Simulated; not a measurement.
HfO$_{2}$: several calculations on one system

Part 1: Relaxation

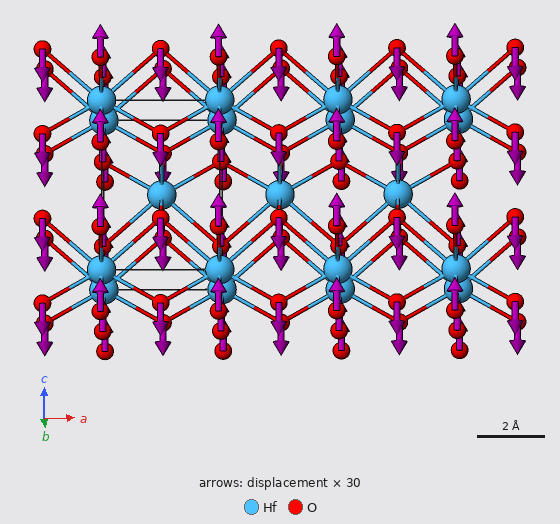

A relaxation of solid HfO2 (set up in P4_2/nmc). The starting structure is drawn; purple arrows show the displacements (the part carried along by the change of the cell is left out), magnified 30 times.

A ball-and-stick model of the cell of the calculation, repeated 3 × 1 × 1 with one cell outlined, seen from a free direction.

Case: volume × 0.97, shape and atoms relaxed.

These are results of an electronic-structure code, DFT r2SCAN, scalar-relativistic, plane waves, PAW, not measurements.

Input
```yaml
crystal:
  lattice:
    - [3.5406923226, 0.0, 0.0]
    - [0.0, 3.5406923226, 0.0]
    - [0.0, 0.0, 5.1501180955]
  atoms:
    - { symbol: Hf, position: [0.5, 0.5, 0.5] }
    - { symbol: Hf, position: [0.0, 0.0, 0.0] }
    - { symbol: O, position: [0.0, 0.5, 0.6961635347] }
    - { symbol: O, position: [0.5, 0.0, 0.8038364653] }
    - { symbol: O, position: [0.5, 0.0, 0.3038364653] }
    - { symbol: O, position: [0.0, 0.5, 0.1961635347] }
basis:
  ecutwfc: 500
kpoints:
  mp_grid: { grid: [6, 6, 6] }
hamiltonian:
  xc: r2scan
scf:
  occupations: { method: gaussian, width: 0.02 }
output:
  forces: true
  stress: true
  eigenvalues: true
relax:
  adjacent_minimum: "off"
  f_tol: 0.01
  max_steps: 30
  cell: { stress_tol: 0.1, fix: [volume] }
```

Run as
```bash
dft run input.yaml --threads 2 --pin off --max-ram 5120MiB --backend cpu --events-out ev --progress --plain --runs-dir out
```

Which element moves most?

Answer. Oxygen: up to 0.034 Å, against 0.000 Å for hafnium.

Describe the change and its energy.

Answer. The largest moves relative to the cell, 0.034 Å, are those of O3, O4, O5 and O6. O3 goes along +c. Hf stays in place. The drawn cell changes at constant volume: a = b 3.541 → 3.549 Å (+0.2 %), c 5.150 → 5.125 Å (−0.5 %). Some distances before and after: Hf1–O4 2.363 → 2.339 Å, Hf1–O3 2.038 → 2.057 Å. The space group stays P4_2/nmc (No. 137). Over 4 accepted moves (5 points after the start) the energy falls by 2.1 meV per atom. The largest force component goes from 0.18 to 0.00014 eV/Å. Pressure: 8.45 GPa at the start and 6.44 GPa at the end. The SCF was repeated once at an unchanged geometry on a basis and grid sized afresh for the cell, which shifted the energy by less than 0.05 meV per atom at most. The run took 45 s on 2 threads of Arm Neoverse V2, with other jobs on the host, peak memory 0.55 GiB.

Part 2: Relaxation

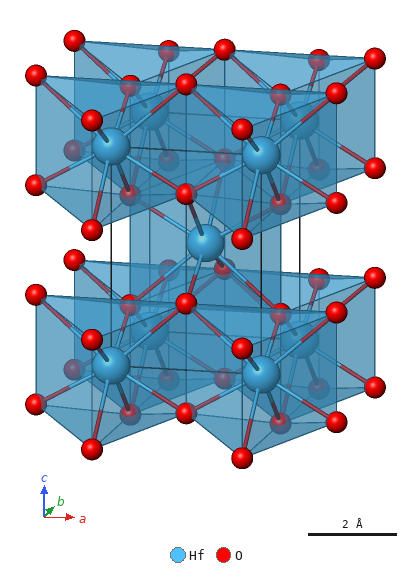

Starting structure of a crystal of HfO2 (set up in P4_2/nmc). Style: polyhedral. Shown: the cell of the calculation, slightly off an axis.

Method: DFT r2SCAN, scalar-relativistic, plane waves, PAW.

The input:
```yaml
crystal:
  lattice:
    - [3.55801933, 0.0, 0.0]
    - [0.0, 3.55801933, 0.0]
    - [0.0, 0.0, 5.17186121]
  atoms:
    - { symbol: Hf, position: [0.5, 0.5, 0.5] }
    - { symbol: Hf, position: [0.0, 0.0, 0.0] }
    - { symbol: O, position: [0.0, 0.5, 0.69720788] }
    - { symbol: O, position: [0.5, 0.0, 0.80279212] }
    - { symbol: O, position: [0.5, 0.0, 0.30279212] }
    - { symbol: O, position: [0.0, 0.5, 0.19720788] }
basis:
  ecutwfc: 500
kpoints:
  mp_grid: { grid: [6, 6, 6] }
hamiltonian:
  xc: r2scan
scf:
  occupations: { method: gaussian, width: 0.02 }
output:
  forces: true
  stress: true
  eigenvalues: true
  write_density: true
  write_potential: true
  elf: true
  volumetric_format: npy
relax:
  adjacent_minimum: "off"
  f_tol: 0.005
  max_steps: 80
  cell: { stress_tol: 0.05 }
```

Launched with:
```bash
dft run input.yaml --threads 2 --pin off --max-ram 5120MiB --backend cpu --events-out ev --progress --plain --runs-dir out
```

What does the optimiser find from here?

The largest moves relative to the cell, 0.005 Å, are those of O3, O4, O5 and O6. O4 goes along +c. Hf stays in place. The volume changes by +1.7 %, with a = b 3.558 → 3.577 Å (+0.5 %), c 5.172 → 5.203 Å (+0.6 %). Among the contacts that change: Hf1–O4 2.370 → 2.387 Å, Hf1–O3 2.051 → 2.059 Å. The space group stays P4_2/nmc (No. 137). The energy falls by 13.0 meV per cell of the calculation in 5 accepted moves (6 points after the start). Largest force component: 0.063 eV/Å at the start, under 0.0001 eV/Å at the end. The pressure goes from 4.12 to −0.01 GPa. The SCF was repeated once at an unchanged geometry on a basis and grid sized afresh for the cell, which shifted the energy by 0.6 meV per cell of the calculation at most. Cost: 58 s on 2 threads of Arm Neoverse V2, with other jobs on the host, peak memory 0.56 GiB.

History of the run:

```
step  E − E(0), meV/atom  largest force component, eV/Å  pressure, GPa  volume, Å³/atom                      note
   0                0.00                         0.0634           4.12           10.912                          
   1               -1.96                         0.0187          -0.81           11.125                          
   2               -2.07                         0.0113          -0.05           11.092                          
   3               -2.07                         0.0021          -0.02           11.096                          
   4               -2.07                         0.0019           0.06           11.090                          
   5               -2.07                         0.0001           0.00           11.094                          
   6               -2.17                         0.0000          -0.01           11.094  same geometry, new basis
```

Part 3: Scan

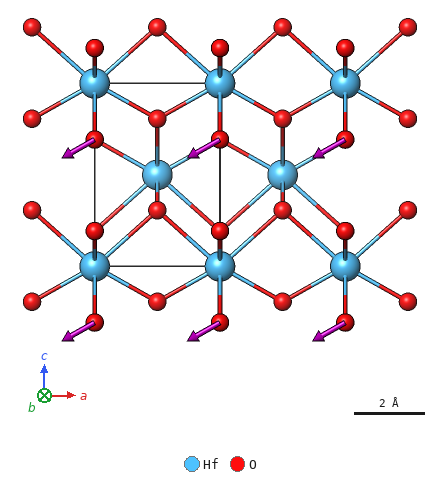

Energy scan for solid HfO2 (P4_2/nmc), in which O3 (one in each cell of 6 atoms) is moved towards the nearest copy of atom 1 (Hf) at 2.069 Å, all else fixed. The picture shows the reference cell. The purple arrows give the direction of positive displacement. A ball-and-stick model of the cell of the calculation, repeated 2 × 2 × 1 with one cell outlined, seen along the b axis.

Method: DFT PBE, scalar-relativistic, plane waves, PAW. (plane-wave cutoff 420 eV; k-point mesh 6 × 6 × 4; occupations gaussian; smearing width 0.05 eV; no spin polarisation). Energies (free energies at the smearing named) are counted from the relaxed crystal.

```
CELL_PARAMETERS angstrom
3.60430 0.00000 0.00000
0.00000 3.60430 0.00000
0.00000 0.00000 5.26397
ATOMIC_POSITIONS crystal
Hf 0.50000 0.50000 0.50000
Hf 0.00000 0.00000 0.00000
O 0.00000 0.50000 0.69325
O 0.50000 0.00000 0.80675
O 0.50000 0.00000 0.30675
O 0.00000 0.50000 0.19325
```

Question: Predict the energy profile (the displacement: −0.20, −0.16, −0.12, −0.08, −0.04, 0.00, 0.08, 0.12, 0.16, 0.20 Å).

Answer:
| displacement (Å) | ΔE (meV/cell) |
| --- | --- |
| −0.20 | 282 |
| −0.16 | 186 |
| −0.12 | 108 |
| −0.08 | 49 |
| −0.04 | 13 |
| 0.00 | 0 |
| 0.08 | 57 |
| 0.12 | 133 |
| 0.16 | 247 |
| 0.20 | 404 |

Of the computed points the lowest is at the displacement 0.00 Å, 0 meV/cell. A fit over the points gives a curvature at zero of about 17 eV/Å². The well is lopsided: at ±0.20 Å the energy is 1.4 times higher on the positive side. At the highest point the shortest interatomic distance is 1.87 Å, against 2.07 Å in the reference. The distortion takes the space group from P4_2/nmc to Pm.

As a plot:

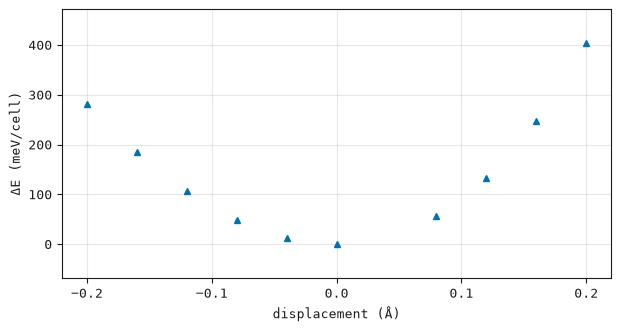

Part 4: Scan

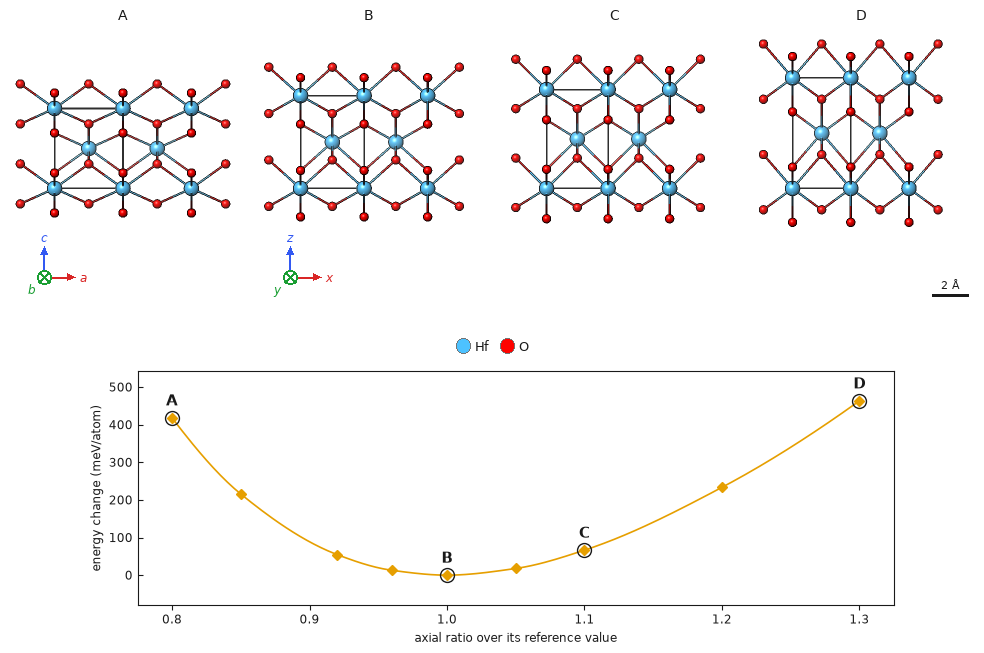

A scan of crystalline HfO$_{2}$ (P4_2/nmc): the ratio of the cell's length along z to its lengths across, counted as 1 for the reference, is changed at fixed volume (a c/a path), with the atoms kept at their fractional coordinates. x, y and z are the Cartesian axes of the input. The lettered frames are marked on the plot. Style: ball-and-stick. Shown: the cell of the calculation, repeated 2 × 1 × 1 with one cell outlined, along the b axis.

Theory: DFT PBE, scalar-relativistic, plane waves, PAW. Set-up: plane-wave cutoff 420 eV; k-point mesh 8 × 8 × 6; occupations gaussian; smearing width 0.05 eV; no spin polarisation. Energies (free energies at the smearing named) are counted from the relaxed crystal.

**What does the scan show?**

The lowest computed point lies at the relative ratio 1.00 (0 meV/atom). The distortion keeps the space group P4_2/nmc. At the relative ratio 1.30 the cell of the drawing goes a 3.604 → 3.302 Å, b 3.604 → 3.302 Å, c 5.264 → 6.270 Å.

The computed points:

```
axial ratio over its reference value  energy change (meV/atom)
                                0.80                       418
                                0.85                       216
                                0.92                        55
                                0.96                        13
                                1.00                         0
                                1.05                        18
                                1.10                        66
                                1.20                       233
                                1.30                       463
```
